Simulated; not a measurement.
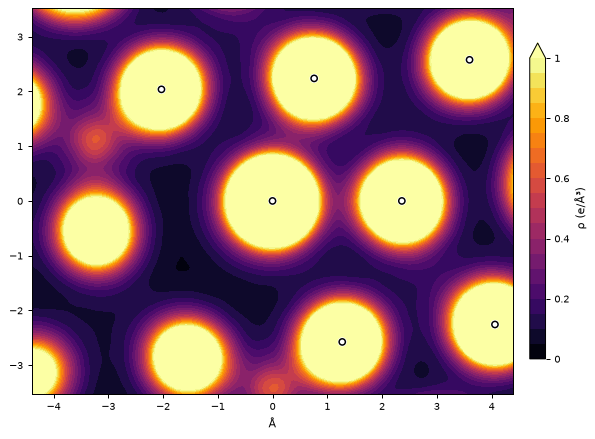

A point defect in BaTiO3, in a 40-site supercell (relaxed): valence pseudo-density, on a plane through the defect site (centre) and two of its neighbours; periodic copies of the defect may show near the edges. Circles mark nuclei.

Host space group R3m; k mesh 3×3×3, Gaussian smearing of 0.05 eV; spin-polarised. Periodic copies of the defect are only 8.0 Å apart, so its states may overlap. The defect started at one place with small seeded moments; other sites and spin states weren't tried.

Computed with DFT PBE, scalar-relativistic, plane waves, PAW.

Q: Which defect is it: interstitial Li, a titanium vacancy or Sn on a barium site?

A: Sn on a barium site: the site holds an atom whose density differs from that of its host twins. Counted by group (filled d shells left out), the cell holds 2 valence electrons more than the perfect one, and no moment.

Cost: 3 timed runs behind this (inputs of 40 atoms) needed 18 s to 16 min of wall time each, on 4 threads of Arm Neoverse V2. The machines were shared, and the program was a development build.
